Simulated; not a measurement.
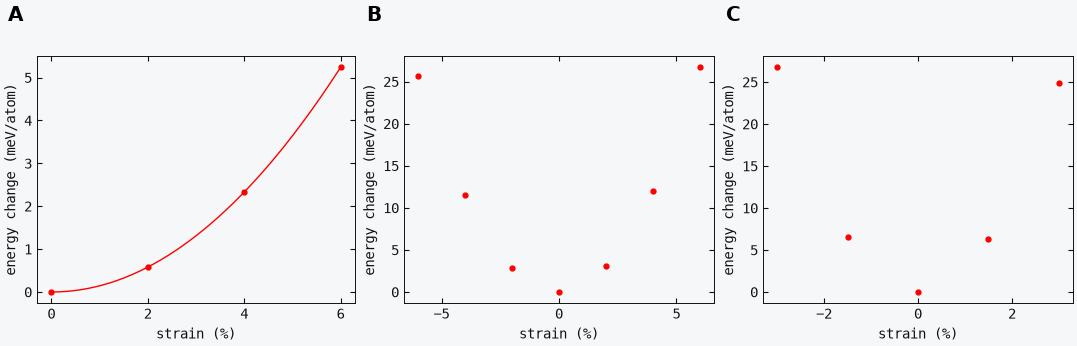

Each panel shows the energy change against strain for one of these solids: AlGa₃N₄, Pm (No. 6), 11.1 Å³/atom, strain kind biaxial ab; Ge, Fd-3m (No. 227), 22.8 Å³/atom, strain kind uniaxial c; SnO, P4/nmm (No. 129), 17.9 Å³/atom, strain kind shear ca.

Computed with an electronic-structure code: energy, stress and cell of a relaxed crystal along a series of strains, atoms and what the cell freedom names relaxed within the symmetry; stress is positive in compression; plane waves with PAW datasets, Γ-centred k mesh; energies extrapolated to zero smearing. Level: r2SCAN, no spin polarisation.

**Match the panels to the solids.**

A is SnO (energy change from 0.00 meV/atom to 5.24 meV/atom); B is Ge (energy change from 0.00 meV/atom to 26.70 meV/atom); C is AlGa₃N₄ (energy change from 0.00 meV/atom to 26.75 meV/atom).

For Ge, limits of the calculation: a crossing between the sampled k points may be missed; the gap is small or closes, and spin-orbit coupling could change it; narrow smearing for a metal.

For SnO, limits of the calculation: a crossing between the sampled k points may be missed.

Run times: 16 timed runs behind this (inputs of 4 to 8 atoms) took 21 s to 6.6 min of wall time each (median 99 s), on 1 to 2 threads of Intel Xeon Platinum 8375C (Ice Lake). The hosts were shared, and the program was a development build.
